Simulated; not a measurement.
# Run report: FeAgO₂, single-point calculation

The run: single-point calculation of FeAgO₂ (R-3m, 4 atoms in the cell). Method and program: DFT, PBE, all-electron PAW with datasets made for the crystal, scalar-relativistic.

The structure derives from an entry of the Crystallography Open Database. It belongs to a series of runs on one base structure; here: stretched by -5 % along [0.0, 0.0, 1.0] at fixed volume; anisotropy by the force theorem, datasets made for the crystal.

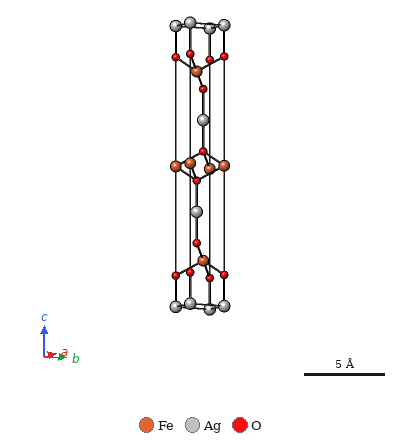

**Figure 1.** The input geometry (ball-and-stick view of the cell 3 times as large as that of the calculation, set on its symmetry axes, seen at an oblique angle). An atom can appear more than once, as a periodic image. Near neighbours in the periodic cell (some may lie outside the picture): Fe has 6 O at 2.05 Å; Ag has 2 O at 1.96 Å; O has 1 Ag at 1.96 Å and 3 Fe at 2.05 Å.

### Input file
```yaml
crystal:
  lattice:
    - [1.5590254049, 0.9001037372, 5.8868333334]
    - [-1.5590254049, 0.9001037372, 5.8868333334]
    - [0.0, -1.8002074744, 5.8868333334]
  atoms:
    - { symbol: Fe, position: [0.5, 0.5, 0.5], spin: 3.7 }
    - { symbol: Ag, position: [0.0, 0.0, 0.0] }
    - { symbol: O, position: [0.1112, 0.1112, 0.1112], spin: 0.3 }
    - { symbol: O, position: [0.8888, 0.8888, 0.8888], spin: 0.3 }
magnetization:
  spin_polarized: true
kpoints:
  mp_grid: { grid: [10, 10, 10] }
scf:
  occupations: { method: fermi_dirac, width: 0.05 }
  lower_state_search: "off"
hamiltonian:
  xc: pbe
  pseudopotentials: { kind: all_electron, datasets: crystal }
output:
  eigenvalues: false
  eigenstates:
    nscf_kmesh: { grid: [14, 14, 14] }
    top_band: c46
    magnetocrystalline_anisotropy:
      directions: [[0.0, 0.0, 1.0], [1.0, 0.0, 0.0], [0.8660254, 0.5, 0.0]]
```

Run on 2 threads of Arm Neoverse V1, 24 GiB of memory available, shared host.

Command:
```bash
dft run input.yaml --threads 2 --pin off --max-ram 6144MiB --backend cpu --events-out ev --progress --plain --runs-dir out
```

### Output
```
settings of this run that can trade accuracy for cost: output.eigenvalues: false. Do not mix this run's numbers with those of runs without the same settings; the input reference describes each key
basis.fft_grid_basis auto: the FFT boxes are laid along the combinations [[1, 0, -1], [0, 1, -1], [0, 0, 1]] of the cell's own vectors, 3.118, 3.118 and 6.156 Å long. The dense box has 24×24×48 points. Along the cell's own vectors, as sized, it would have 48×48×48, 4.00 times as many. Of the 12 symmetry operations that the crystal satisfies within crystal.symmetry.tolerance (time reversal apart; of a slab, those that keep its plane) the dense box along the cell's own vectors carries 12, and the one as laid loses 8 of those. basis.fft_grid_basis: typed keeps the cell's own vectors: state it where this run's energies or levels are differenced outside the engine with another run's, or held beside a run that keeps those vectors.
hamiltonian.pseudopotentials.datasets: crystal makes datasets for this crystal and solves the spheres of its atoms anew in each pass: cutoff 540.0 eV, the density's 2160.0 eV; recipe 248cf26d93aa.33, for an error of 0.50 meV an atom under PBE, 2.0 meV for the cell; an energy difference from a run of another recipe may be off by several times the error for the cell, under r2SCAN by more, where some 0.1 meV an atom stays at smaller errors; in a run that uses the all-electron wave functions in the spheres, carries its plane waves along with the cell (elastic.basis: deformed) or is on a recipe of such a run or, without exact exchange, of a hybrid, they include no finite-basis correction of the energy (for plane waves above the cutoff): energies differ from those of runs with it by up to 1.1 meV an atom at a dataset_error of 0.2 meV (4 under r2SCAN), and by more at a larger error or with an open f shell (one dataset_recipe, of a run without it, keeps both alike, but for a hybrid, which always has it); O in spheres of 0.873 Å, 6 of its electrons in bands; Fe in spheres of 1.175 Å, 16 of its electrons in bands; Ag in spheres of 1.090 Å, 19 of its electrons in bands
Engine: dft, aarch64-unknown-linux-gnu
Pseudopotentials: kind: all_electron
Pseudopotential: Fe, paw, valence charge 16, recommended cutoff 540 eV (normal), crystal/all_electron/pbe/scalar/gaussian/Fe, Koelling and Harmon's equation, gaussian nucleus
Pseudopotential: Ag, paw, valence charge 19, recommended cutoff 540 eV (normal), crystal/all_electron/pbe/scalar/gaussian/Ag, Koelling and Harmon's equation, gaussian nucleus
Pseudopotential: O, paw, valence charge 6, recommended cutoff 540 eV (normal), crystal/all_electron/pbe/scalar/gaussian/O, Koelling and Harmon's equation, gaussian nucleus
Functional definition: PBE
  parameter kappa = 0.804
  parameter beta = 0.06672455060314922
  exchange = pbe_x(kappa = kappa, mu = beta*pi^2/3)
  correlation = pbe_c(beta = beta)
Error: memory limit exceeded: the `nscf pass` phase of `eigenstates` needs 8.01 GiB against the run's memory maximum of 6.00 GiB; largest carriers: site augmentations 5.91 GiB, wavefunctions 0.96 GiB, ion tables 0.53 GiB, unmodelled-tail allowance 0.30 GiB, source scf tables 0.24 GiB; a later phase of this entry needs more than this one; wavefunction blocks cannot be spilled: a non-self-consistent pass keeps every wavefunction block in memory
with nothing else changed it takes a maximum of at least 8.02 GiB, with nothing to spare, and 8.82 GiB leaves up to a tenth: --max-ram 8.82GiB where that set the maximum, else more of the term that did, and with no share typed, where 8.82 GiB is over 0.88 of the host's memory or its container's limit, a share of 0.88 or more that holds the maximum too (--max-ram-frac F), where one does; The budget is ten elevenths of this run's memory maximum, which was set by `override`, `--max-ram`. Only more of that lifts it, as far as the next of its terms, where there is one: `probe`, the memory found free on the host or within its container's limit (plus what this process already holds); `hard-limit-fraction`, `--max-ram-frac`'s share of the host's memory or its container's limit, at most the whole. Or run on fewer --threads (every phase holds memory for each worker), or reduce the deck (k-points, bands, cutoff, basis.xc_grid; a resume cannot: its deck is fixed); --dry-run prints the memory plan (there is none under scf.eigensolver.kind: dense, nor of a phonons: deck that is refused for the q-mesh of its integrals; under relax.cell it leaves out what runs after the relaxation; the manual's page Python interface lists what else it leaves out, under The engine at run.memory_plan())
`eigenstates` follows the SCF: where the deck gives it k-points, a mesh or a band count of its own, those are what to reduce (not on a resume, whose deck is fixed)
```

### Outcome

```csv
quantity,value
outcome,refused by the program
space group (tolerance 0.01 Å),R-3m (166)
```

### What went wrong

The program refused the input: “memory limit exceeded: the `nscf pass` phase of `eigenstates` needs 8.01 GiB against the run's memory maximum of 6.00 GiB; largest carriers: site augmentations 5.91 GiB, wavefunctions 0.96 GiB, ion tables 0.53 GiB, unmodelled-tail allowance 0.30 GiB, source scf tables 0.24 GiB; a later phase of this entry needs more than this one …”

Time and hardware: the run behind this (4 atoms in its input) lasted 1.7 s of wall time on 2 threads of Arm Neoverse V1. The machine was shared with other jobs. The program was a development build.
